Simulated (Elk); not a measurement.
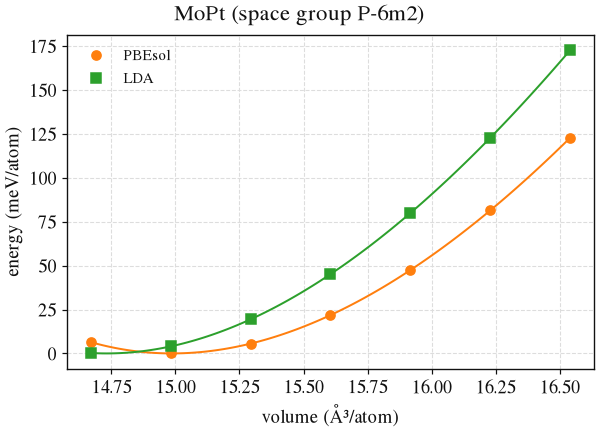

Energy against volume, with one curve for each functional, for MoPt (space group P-6m2).

The fitted equilibrium volumes, smallest first, are LDA 14.731, PBEsol 14.986 Å³/atom. The fitted bulk moduli, smallest first, are PBEsol 295.4, LDA 311.8 GPa.

Computed with Elk 11.2.3 (patched build): all-electron LAPW DFT, no spin polarisation; energies at scaled volumes of the given cell, shape and fractions fixed, counted from the fit's minimum, third-order Birch-Murnaghan fit. All runs: no spin polarisation.

| setting | value |
| --- | --- |
| k mesh | 11×11×6 |
| occupations | Fermi–Dirac |
| smearing width | 0.05 eV |
| potentials | APW+lo converged |

Keep in mind: spin-orbit coupling left out, heavy elements; the atomic fractions, and in a volume scan the shape, are frozen while scaling, which makes layered, chain and framework solids too stiff.

Wall-clock times with 2 atoms in the input: PBEsol single point, 41 min; LDA equation of state, 42 min. They ran on 2 threads of Arm Neoverse V1. Launch command: `OMP_NUM_THREADS=2 elk`. Each time covers all that its run computed. The hosts were shared with other jobs, which can slow a run.
